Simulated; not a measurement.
Here is a crystal structure:

```yaml
crystal:
  lattice:
    - [3.28238, 0.00000, 0.00000]
    - [-1.64119, 2.84262, 0.00000]
    - [0.00000, 0.00000, 16.12319]
  atoms:
    - { symbol: Se, position: [0.33333, 0.66667, 0.39608] }
    - { symbol: Se, position: [0.33333, 0.66667, 0.60392] }
    - { symbol: Mo, position: [0.00000, 0.00000, 0.50000] }
```

Characterise the structure given above.

It has the composition MoSe2. The cell has 3 atoms, namely 1 Mo, 2 Se. Se sits among three Mo in a trigonal pyramidal arrangement at 2.53 Å. About every Mo there are six Se in a trigonal prismatic arrangement at 2.53 Å. Not all metal-metal contacts are counted. The bonds build MoSe2 layers parallel to (001).

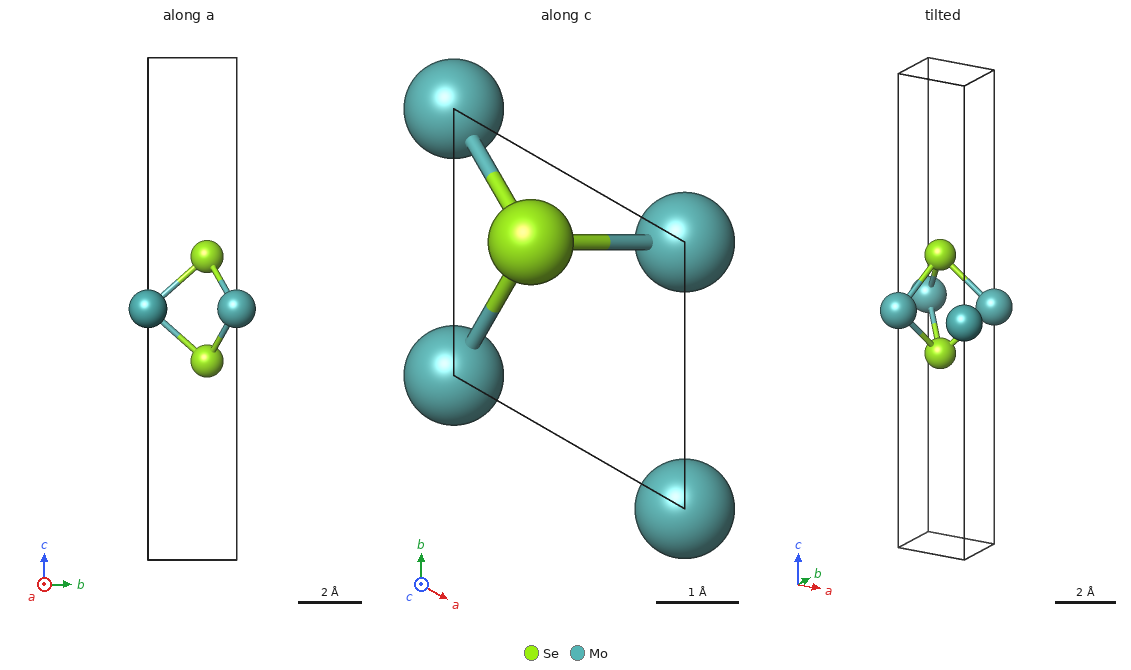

This ball-and-stick model is shown along the a axis, along the c axis and slightly off an axis. The simulation cell is outlined; an atom on or near a face, edge or corner is repeated at each equivalent position. Colours: molybdenum teal, selenium green.

The structure comes from a structure listed in the Materials Project, with elements exchanged, so it need not be a known form of the compound. Earlier steps of the study may have refined or changed the cell and positions. It went into a calculation with the program.

Cost: the run behind this (3 atoms in its input, 2 SCF iterations) needed 18 s of wall time on one thread of Arm Neoverse V1, with a peak memory of 0.41 GiB. Command: `dft run input.yaml --threads 1 --pin off --max-ram 2560MiB --backend cpu --events-out ev --progress --plain --runs-dir out`. The host was shared, and the program was a development build.
